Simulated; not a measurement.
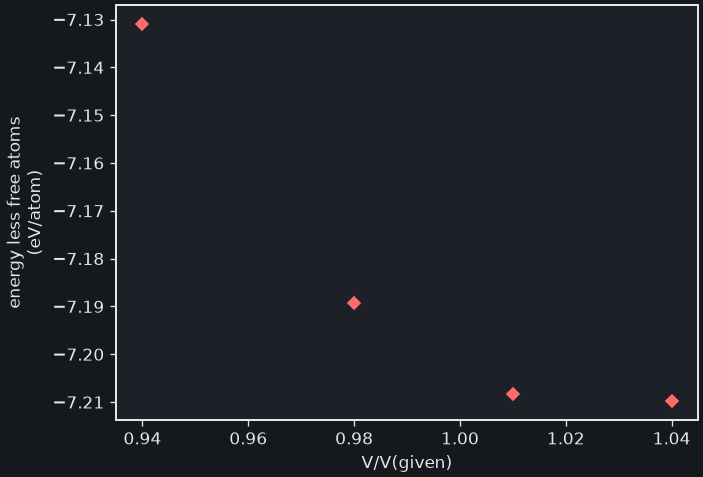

The picture above shows the energy less free atoms against V/V(given).

Computed with an electronic-structure code: periodic Kohn-Sham DFT of a crystal at fixed atoms, scaled to the stated factor times the given cell; pressure positive in compression, energy less spherical unpolarised free atoms. Level: PBE.

For which of these solids was it computed?
A. AgI, P6_3mc (No. 186), 34.1 Å³/atom
B. IrO₂, P4_2/mnm (No. 136), 10.6 Å³/atom
C. CdTe, P6_3mc (No. 186), 35.3 Å³/atom

B, IrO₂: energy less free atoms from −7.2098 eV/atom to −7.1309 eV/atom. The others give: AgI, energy less free atoms from −2.3811 eV/atom to −2.3279 eV/atom; CdTe, energy less free atoms from −2.3975 eV/atom to −2.3647 eV/atom.

For AgI, limits of the calculation: no spin-orbit coupling on heavy atoms; the volumes run don't bracket the minimum of the energy, so any equilibrium value is extrapolated; shape and atomic fractions are frozen while scaling, which makes layered, chain and framework solids too stiff.

For CdTe, limits of the calculation: no spin-orbit coupling on heavy atoms; shape and atomic fractions are frozen while scaling, which makes layered, chain and framework solids too stiff.

For IrO₂, limits of the calculation: no spin-orbit coupling on heavy atoms; shape and atomic fractions are frozen while scaling, which makes layered, chain and framework solids too stiff.

Time and hardware: 12 timed runs behind this (inputs of 4 to 6 atoms) took 1.7 to 3.4 min of wall time each (median 2.5 min), on 1 to 2 threads of Arm Neoverse V1 or Intel Xeon Platinum 8488C (Sapphire Rapids). Launch command of the longest: `dft run input.yaml --threads 1 --pin off --max-ram 4096MiB --backend cpu --events-out ev --progress --plain --runs-dir out`. The hosts were shared, and the program was a development build.
